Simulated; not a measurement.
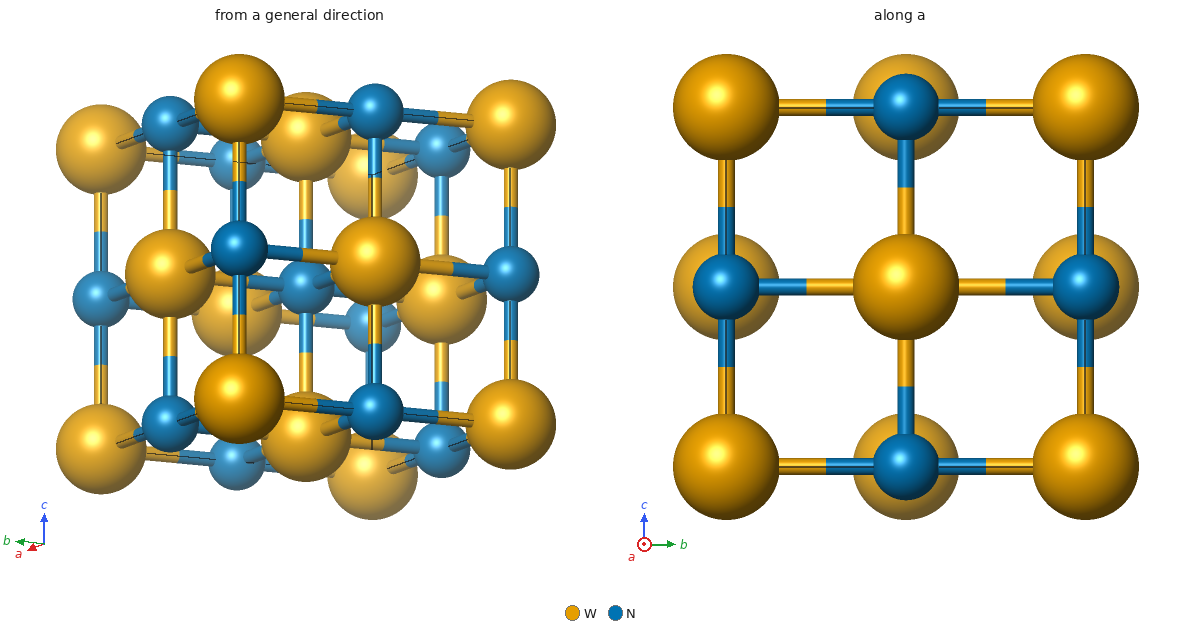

A ball-and-stick rendering, viewed from a general direction and along the a axis. Thin lines show the conventional unit cell, with boundary atoms drawn in all their periodic places.

Bonds shown: N–W up to 2.72 Å (cut-off distances).

Count the atoms and give the formula.

WN. The cell holds 4 W, 4 N, counting shared atoms by their share.

Which Bravais lattice does it have?

Face-centred cubic.

Identify the space group.

Fm-3m (No. 225), with W on 4a and N on 4b.

Structure type?

Rock salt (NaCl type).

What is the coordination of N?

Six W in an octahedral arrangement.

The starting point was a structure based on an entry of the Crystallography Open Database. Earlier steps of the study may have refined or changed the cell and positions. It was run through an electronic-structure code as a DFT input.

Run time: the PBEsol single point behind this (2 atoms in its input) took 4.6 s on one thread (processor not recorded). The program was a development build.
